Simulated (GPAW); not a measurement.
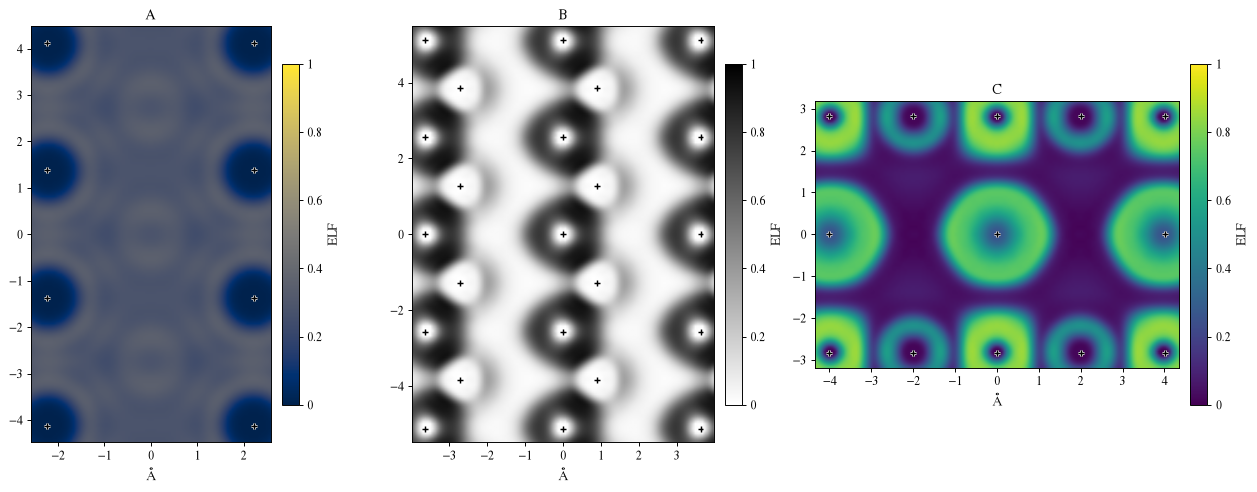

The ELF of 3 systems, each on a plane through atoms (crosses mark nuclei in the plane).

The calculation used GPAW, Kohn-Sham DFT of a periodic cell, PBE, GPAW PAW data sets (gpaw-data 1.2.1).

System 1: BN, the (101) plane of the conventional cell. Space group F-43m; a cell that goes back to a database of computed crystals (as listed there, or changed since), not necessarily the ambient phase; computed pressure about −5 GPa in this cell.

```yaml
crystal:
  lattice:
    - [3.62600, 0.00000, 0.00000]
    - [0.00000, 0.00000, -3.62600]
    - [0.00000, 3.62600, 0.00000]
  atoms:
    - { symbol: N, position: [0.75000, 0.75000, 0.25000] }
    - { symbol: N, position: [0.25000, 0.75000, 0.75000] }
    - { symbol: N, position: [0.25000, 0.25000, 0.25000] }
    - { symbol: N, position: [0.75000, 0.25000, 0.75000] }
    - { symbol: B, position: [0.50000, 0.50000, 0.00000] }
    - { symbol: B, position: [0.00000, 0.50000, 0.50000] }
    - { symbol: B, position: [0.00000, 0.00000, 0.00000] }
    - { symbol: B, position: [0.50000, 0.00000, 0.50000] }
```

System 2: Ir, the (11̄0) plane of the conventional cell. Space group P6₃/mmc; a cell that goes back to a database of computed crystals (as listed there, or changed since), not necessarily the ambient phase; computed pressure about −2 GPa in this cell.

```cif
data_structure
_symmetry_space_group_name_H-M 'P 1'
_symmetry_Int_Tables_number 1
_cell_length_a 2.7514
_cell_length_b 2.7514
_cell_length_c 4.4623
_cell_angle_alpha 90.000
_cell_angle_beta 90.000
_cell_angle_gamma 120.000
_cell_volume 29.25
loop_
_atom_site_label
_atom_site_type_symbol
_atom_site_fract_x
_atom_site_fract_y
_atom_site_fract_z
_atom_site_occupancy
Ir1 Ir 0.33333 0.66667 0.25000 1
Ir2 Ir 0.66667 0.33333 0.75000 1
```

System 3: BaTiO$_{3}$, the (101) plane of the conventional cell. Space group Pm-3m; computed pressure about 3 GPa in this cell.

Question: Match each panel to its system.

Answer: Panel A is system 2, Ir: the plane holds Ir. Ir–Ir (2.75 Å): the ELF is about 0.35 at the midpoint. Panel B is system 1, BN: the plane holds N and B. B–N (1.57 Å): the ELF peaks at about 0.95 between the atoms, as expected for a polar covalent bond. Panel C is system 3, BaTiO$_{3}$: the plane holds Ba, Ti and O. Ti–O (2.00 Å): the ELF peaks at about 0.85 in the valence shell of O, 0.6 Å from its nucleus, and is about 0.20 at the midpoint (no localised pair shows between them).

Timing: 3 timed runs behind this (inputs of 2 to 5 atoms) took 5.3 to 43 s of wall time each, on one thread of Arm Neoverse V2 or Intel Xeon at 2.6 GHz (Ice Lake). The hosts were shared with other jobs.
